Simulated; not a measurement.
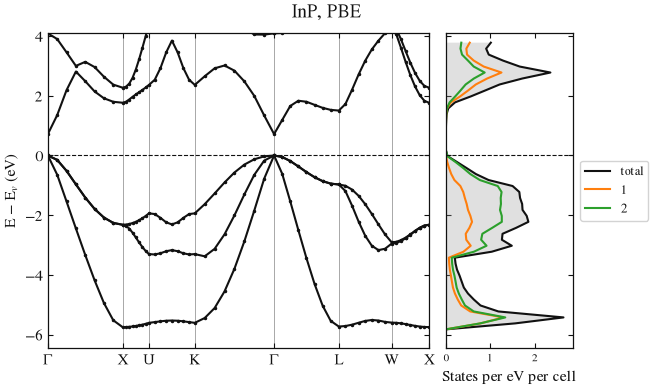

Band structure and density of states. Energies are counted from the top of the valence band. The path runs straight from each named point to the next. The partial curves are projected on Löwdin-orthogonalised atomic shells.

System: InP, space group F-43m, 2 atoms in the cell.

Method: DFT, PBE, PAW with the program's default frozen-core files, scalar-relativistic, no spin polarisation, 11×11×11 k mesh, 420 eV cutoff, Fermi-Dirac smearing of 0.03 eV.

### Assign each number in the legend. The candidates: In, P.

1 is In; 2 is P.

### Is there a gap? Give its size, its kind and where the band edges lie.

The bands leave a gap. The gap along this path is 0.72 eV and direct: both edges lie at Γ.

Cost: the run behind this (2 atoms in its input) took 34 s (wall time) on one thread (processor not recorded). The program was a development build.
